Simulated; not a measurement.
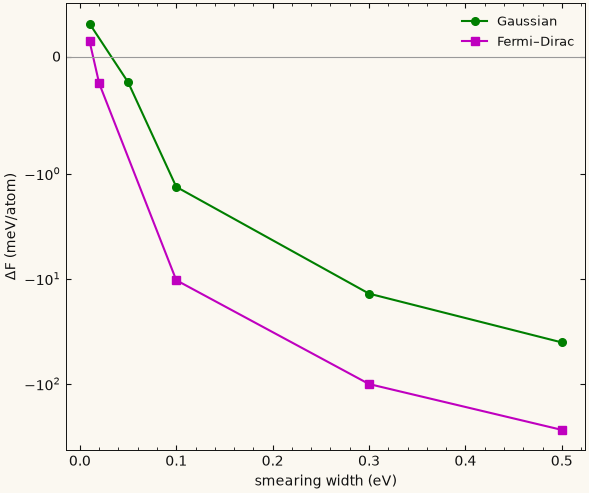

Free energy against smearing width for several smearing schemes.
- system: MgRh (Pm-3m, 2 atoms in the cell)
- method: unnamed code, DFT PBE, scalar-relativistic, plane waves, PAW; cutoff 420 eV, 14×14×14 k-mesh
ΔF is counted from the tetrahedron result.

### How far does each scheme shift the free energy at its largest width?

Gaussian smearing: −40 meV/atom at 0.5 eV. Fermi–Dirac smearing: −270 meV/atom at 0.5 eV. Fermi–Dirac and Gaussian smearing lower the free energy by a term of second order in the width, Fermi–Dirac the more as its tails are broader at the same width; Methfessel–Paxton and cold smearing are built to cancel that term.

Time and hardware: 11 timed runs behind this (PBE single point; inputs of 2 atoms) took 2 to 3.3 s of wall time each (median 2.7 s), on 2 threads (processor not recorded). The program was a development build.
